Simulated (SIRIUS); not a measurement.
# A series of single points on GaAs

System: GaAs (F-43m, 2 atoms in the cell).
Method: Kohn-Sham DFT of a periodic cell, PBEsol, dojo-sr-pbesol-0.4.1-standard, no spin polarisation (SIRIUS 7.10.0).

The 7 runs differ only in the geometry, by an even scaling of the cell at fixed fractional positions. The structure derives from an entry of the Crystallography Open Database.

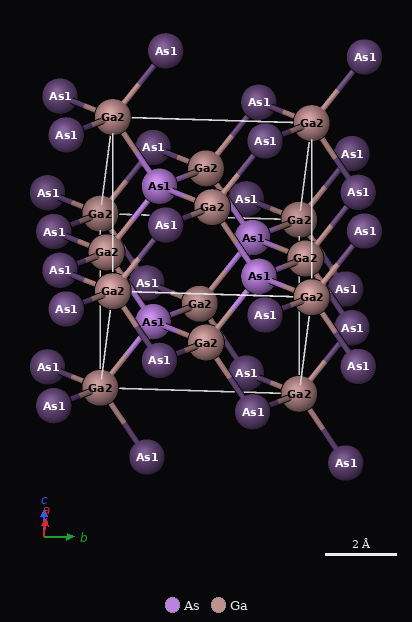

Figure 1. The structure of run 4 (ball-and-stick view of the cell 4 times as large as that of the calculation, set on its symmetry axes, seen at an oblique angle; neighbours outside the cell are drawn fainter; atoms are numbered from 1 in the order of the input). An atom can appear more than once, as a periodic image.

**Input of run 4**
```
{
  "control": {
    "processing_unit": "cpu",
    "verbosity": 2,
    "num_bands_to_print": 22,
    "print_forces": true,
    "print_stress": true
  },
  "parameters": {
    "electronic_structure_method": "pseudopotential",
    "xc_functionals": ["XC_GGA_X_PBE_SOL", "XC_GGA_C_PBE_SOL"],
    "gk_cutoff": 9.2,
    "pw_cutoff": 18.4,
    "ngridk": [8, 8, 8],
    "shiftk": [0, 0, 0],
    "smearing": "fermi_dirac",
    "smearing_width": 0.0018374661,
    "num_bands": 22,
    "num_mag_dims": 0,
    "num_dft_iter": 100,
    "energy_tol": 1e-08,
    "density_tol": 1e-06
  },
  "iterative_solver": {
    "type": "davidson",
    "min_tolerance": 1e-09,
    "tolerance_scale": [0.1, 0.25]
  },
  "mixer": {
    "type": "anderson",
    "beta": 0.7,
    "max_history": 8
  },
  "settings": {
    "tol_ne": 1e-10,
    "pseudo_grid_cutoff": 6.5
  },
  "unit_cell": {
    "lattice_vectors": [
      [0.0, 5.341972295398, 5.341972295398],
      [5.341972295398, 0.0, 5.341972295398],
      [5.341972295398, 5.341972295398, 0.0]
    ],
    "atom_coordinate_units": "lattice",
    "atom_types": ["As", "Ga"],
    "atom_files": {
      "As": "As.json",
      "Ga": "Ga.json"
    },
    "atoms": {
      "As": [
        [0.75, 0.75, 0.75]
      ],
      "Ga": [
        [0.0, 0.0, 0.0]
      ]
    }
  }
}
```

Command:
```bash
upf_to_json As.upf
upf_to_json Ga.upf
OMP_NUM_THREADS=1 sirius.scf --input=sirius.json --output=out.json --task=0
```

Lattice vectors (Å) and fractional positions of run 4:
```
   0.000000    2.826850    2.826850
   2.826850    0.000000    2.826850
   2.826850    2.826850    0.000000
As  0.750000  0.750000  0.750000
Ga  0.000000  0.000000  0.000000
```

Run 3 differs from it as follows:
```diff
-      [0.0, 5.341972295398, 5.341972295398],
-      [5.341972295398, 0.0, 5.341972295398],
-      [5.341972295398, 5.341972295398, 0.0]
+      [0.0, 5.306119052082, 5.306119052082],
+      [5.306119052082, 0.0, 5.306119052082],
+      [5.306119052082, 5.306119052082, 0.0]
```

**Results, with one run withheld**

| run | volume per atom (Å³) | free energy per atom, from the lowest run given (meV) | pressure (GPa) | gap on the mesh (eV) |
| --- | --- | --- | --- | --- |
| 1 | 21.234 | 22.39 | 5.30 | 0.91 |
| 2 | 21.686 | 10.12 | 3.43 | 0.75 |
| 3 | 22.138 | ? | ? | ? |
| 4 | 22.590 | 0.00 | 0.26 | 0.44 |
| 5 | 23.041 | 1.15 | −1.07 | 0.30 |
| 6 | 23.493 | 5.83 | −2.24 | 0.15 |
| 7 | 23.945 | 13.60 | −3.27 | 0.02 |

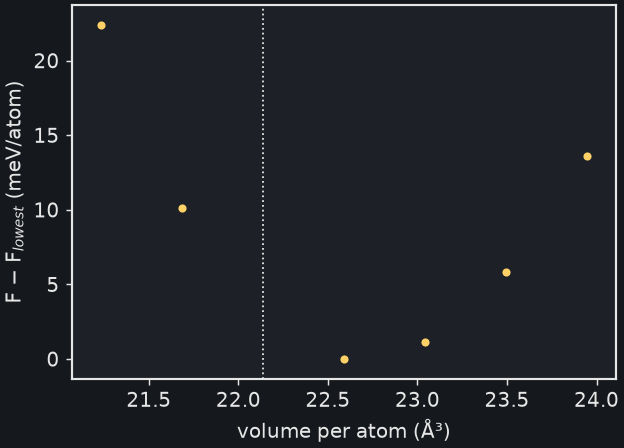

Figure 2. Free energy per atom of the runs given; the dotted line marks run 3.

Estimate the energy of run 3 from the others.

A cubic polynomial in V^(−2/3) (the Birch–Murnaghan form), fitted to the 6 runs given, misses them by at most 0.02 meV per atom. With x = V^(−2/3) − 0.12499 Å⁻², it reads F = −0.037269 + 246.35 x + 7.0454e+05 x² + 2.4964e+06 x³ (meV per atom). At run 3 it gives 2.83 meV per atom, and the run itself gives 2.83. The slope of the fit gives a pressure −dF/dV of 1.76 GPa there, and the run prints 1.76 GPa. The fit has its minimum at 22.678 Å³ per atom, where V d²F/dV² gives 68.8 GPa: the bulk modulus at this level, since symmetry fixes the shape and the positions. The gap on the mesh goes, without turning, from 0.91 eV in run 1 to 0.02 eV in run 7; run 3 has 0.59 eV. These are gaps of this functional on this mesh, which can miss the band edges; they aren't the measured gap.

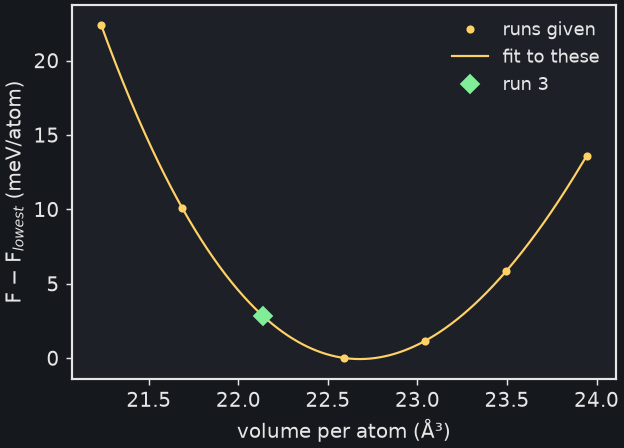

Figure 3. The fit and the withheld run.

**Some lines of the output (run 3)**
```
[...]
[find] band gap (eV)                  :       0.59241846
[find] Efermi                         :       0.34109131
[find] Total energy                   :    -182.30711633 (Ha),    -364.61423265 (Ry)
[find] Free energy (E-TS)             :    -182.30711681 (Ha),    -364.61423361 (Ry)
[find] band gap (eV)                  :       0.59252825
[find] Efermi                         :       0.34109011
[find] Total energy                   :    -182.30711633 (Ha),    -364.61423266 (Ry)
[find] Free energy (E-TS)             :    -182.30711681 (Ha),    -364.61423362 (Ry)
[find] band gap (eV)                  :       0.59254231
[find] Efermi                         :       0.34108972
[find] band gap (eV)                  :       0.59253870
[find] Efermi                         :       0.34108989
[find] band gap (eV)                  :       0.59253963
[find] Efermi                         :       0.34108993
```

Timing: 7 timed runs behind this (PBEsol single point; inputs of 2 atoms) needed 42 to 46 s of wall time each (median 44 s), on one thread of Arm Neoverse V2. The hosts were shared with other jobs.
